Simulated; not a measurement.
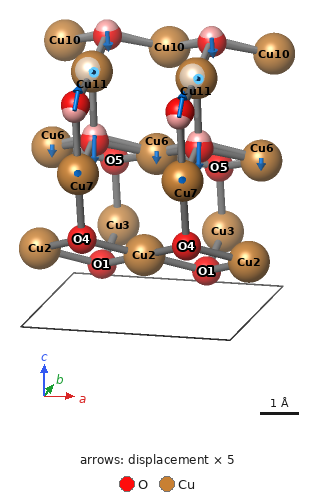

This is a constrained relaxation of a slab of composition CuO (cut from the C2/c phase). The starting structure is drawn faded, the final one solid; blue arrows show the displacements, magnified 5 times.

Style: ball-and-stick. Shown: the 2 × 1 repeat of the cell, outlined in the plane, without the vacuum, slightly off an axis.

Case: clean slab, lower half held. The slab is the (1 1 -1) face of CuO. 5 atoms are held fixed.

Computed with DFT PBEsol, scalar-relativistic, plane waves, PAW.

The input:
```yaml
crystal:
  lattice:
    - [2.8941129938, 0.0, 0.0]
    - [-0.0109979101, 5.8566686711, 0.0]
    - [0.0, 0.0, 23.290796254]
  atoms:
    - { symbol: O, position: [0.496077787, 0.5551530369, 0.3649510265] }
    - { symbol: Cu, position: [0.99534104, 0.3661953245, 0.3919642671] }
    - { symbol: Cu, position: [0.49534104, 0.8661953245, 0.3919642671] }
    - { symbol: O, position: [0.4946042931, 0.1772376121, 0.4189775077] }
    - { symbol: O, position: [0.4929718137, 0.7992832532, 0.4729867594] }
    - { symbol: Cu, position: [0.9922350667, 0.6103255408, 0.5] }
    - { symbol: Cu, position: [0.4922350667, 0.1103255408, 0.5] }
    - { symbol: O, position: [0.4914983198, 0.4213678284, 0.5270132406] }
    - { symbol: O, position: [0.4898658404, 0.0434134695, 0.5810224923] }
    - { symbol: Cu, position: [0.9891290934, 0.8544557571, 0.6080357329] }
    - { symbol: Cu, position: [0.4891290934, 0.3544557571, 0.6080357329] }
    - { symbol: O, position: [0.4883923465, 0.6654980447, 0.6350489735] }
basis:
  ecutwfc: 420
kpoints:
  mp_grid: { grid: [10, 5, 1] }
hamiltonian:
  xc: pbesol
scf:
  occupations: { method: gaussian, width: 0.1 }
output:
  forces: true
  eigenvalues: true
  write_density: true
  write_potential: true
  elf: true
  volumetric_format: npy
relax:
  adjacent_minimum: "off"
  f_tol: 0.03
  max_steps: 70
  constraints: [{ sites: [0, 1, 2, 3, 4] }]
efield:
  axis: 3
  dipole_correction: true
  ramp_width: 0.04
```

Command:
```bash
dft run input.yaml --threads 4 --pin off --max-ram 10240MiB --backend cpu --events-out ev --progress --plain --runs-dir out
```

Describe the change and its energy.

The energy falls by 0.210 eV per cell of the calculation in 3 accepted moves (4 points after the start). Largest force component left free by the constraints: 1.1 eV/Å at the start, 0.028 eV/Å at the end. 1 step only repeated the SCF at the same geometry. The atom that moves furthest is O8 (0.17 Å at 7° to the normal (−c side)). By element the largest moves are O 0.17 Å, Cu 0.12 Å. The cell doesn't change. Among the contacts that change: Cu11–O12 1.927 → 1.816 Å, O8–Cu11 1.927 → 2.031 Å, Cu7–O9 1.927 → 1.999 Å, Cu10–O12 1.927 → 1.881 Å. Among the angles between lasting bonds that change: O5–Cu7–O8 180.0° → 173.0°, O4–Cu7–O8 97.3° → 90.8°, Cu10–O9–Cu11 116.0° → 122.2°. Cost: 74 s on 4 threads of Intel(R) Xeon(R) 6975P-C (Granite Rapids) (shared host), peak memory 1.5 GiB.
